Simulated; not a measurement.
```yaml
crystal:
  lattice:
    - [-4.77000, -2.75396, 0.00000]
    - [1.59000, -2.75396, 0.00000]
    - [1.98766, 1.14758, 10.33200]
  atoms:
    - { symbol: Ga, position: [0.21097, 0.50000, 0.90625] }
    - { symbol: Ga, position: [0.71097, 0.00000, 0.90625] }
    - { symbol: Ga, position: [0.00262, 0.50000, 0.40625] }
    - { symbol: Ga, position: [0.50262, 0.00000, 0.40625] }
    - { symbol: Ga, position: [0.23178, 0.50000, 0.15625] }
    - { symbol: Ga, position: [0.73178, 0.00000, 0.15625] }
    - { symbol: Ga, position: [0.44013, 0.50000, 0.65625] }
    - { symbol: Ga, position: [0.94013, 0.00000, 0.65625] }
    - { symbol: N, position: [0.37240, 0.00000, 0.09375] }
    - { symbol: N, position: [0.87240, 0.50000, 0.09375] }
    - { symbol: N, position: [0.08075, 0.50000, 0.59375] }
    - { symbol: N, position: [0.58075, 0.00000, 0.59375] }
    - { symbol: N, position: [0.30991, 0.50000, 0.34375] }
    - { symbol: N, position: [0.80991, 0.00000, 0.34375] }
    - { symbol: N, position: [0.01826, 0.00000, 0.84375] }
    - { symbol: N, position: [0.51826, 0.50000, 0.84375] }
```

Space group Cm; not relaxed (largest force 0.7 eV/Å); computed pressure about 6 GPa in this cell.

These are results of DFT PBE, scalar-relativistic, plane waves, PAW, not measurements.

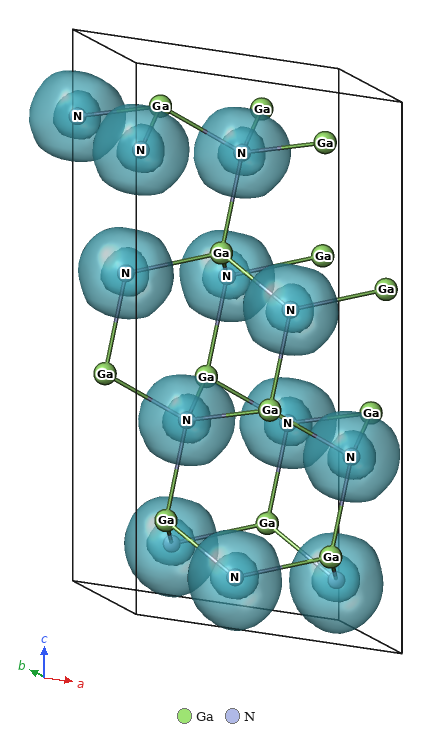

GaN. Isosurface of the ELF at 0.7 (cyan), seen slightly off an axis. Core shells and regions of very low density are left out. Sticks mark near contacts.

### Where are the electrons localised?

The ELF exceeds this value in eight regions wrapped around N (the valence shell of each), counted in one cell of 16 atoms. Regions shared between cells count once. Along the contacts the grid gives the following. Ga–N (1.94 Å): the ELF peaks at about 0.85 in the valence shell of N, 0.7 Å from its nucleus, and is about 0.45 at the midpoint.

### Does the calculation give a band gap?

It is gapped, with a Kohn–Sham gap of 1.3 eV on the k-point mesh (the band edges may lie off the mesh, which would make the gap smaller).

The PBE single point behind this (8 atoms in its input) took 20 s (wall time) on 2 threads of Arm Neoverse V2, with a peak memory of 0.5 GiB. Launch command: `dft run input.yaml --threads 2 --pin off --max-ram 5120MiB --backend cpu --events-out ev --progress --plain --runs-dir out`. The host was shared, so the time is rough. The program was a development build.
